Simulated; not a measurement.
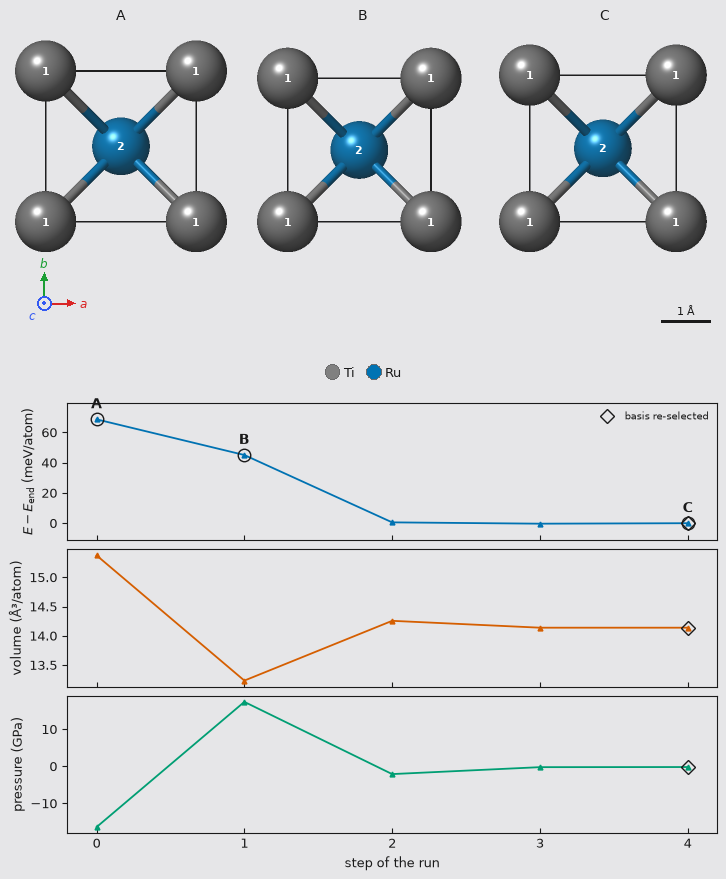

Frames of a relaxation of crystalline TiRu (a generated structure, set up in Pm-3m) (coarse preliminary run), marked on the history of the run. Style: ball-and-stick. Shown: the cell of the calculation, along the c axis.

Case: Hf → Ti, Os → Ru on all its sites, cell and atoms relaxed.

These are results of DFT PBEsol, scalar-relativistic, plane waves, PAW, not measurements. Settings: plane-wave cutoff 420 eV; k-point mesh 6 × 6 × 6; occupations gaussian; smearing width 0.1 eV; no spin polarisation; cell and atoms relaxed; force threshold 0.05 eV/Å; at most 60 steps.

Describe the path.

Answer. No atom moves by more than 0.005 Å relative to the cell. Cell: a = b = c 3.133 → 3.047 Å (−2.8 %). Volume −8.0 %. Near-neighbour distances that change, for instance: Ti1–Ti1 3.133 → 3.047 Å, Ti1–Ru2 2.713 → 2.638 Å. The space group stays Pm-3m (No. 221). After 3 accepted moves (4 points after the start) the energy has fallen by 68.7 meV per atom. All forces vanish by symmetry, so only the cell relaxes. The pressure goes from −16.38 to −0.19 GPa. The SCF was repeated once at an unchanged geometry on a basis and grid sized afresh for the cell, which shifted the energy by 0.3 meV per atom at most. The run took 5.2 s on 1 thread of Arm Neoverse V1, on a shared host, peak memory 0.3 GiB. Energy changes below include the shifts from bases selected anew. From step 0 to 1: volume −13.9 %, energy −23.6 meV per atom. From step 1 to 4: volume +6.8 %, energy −45.1 meV per atom.
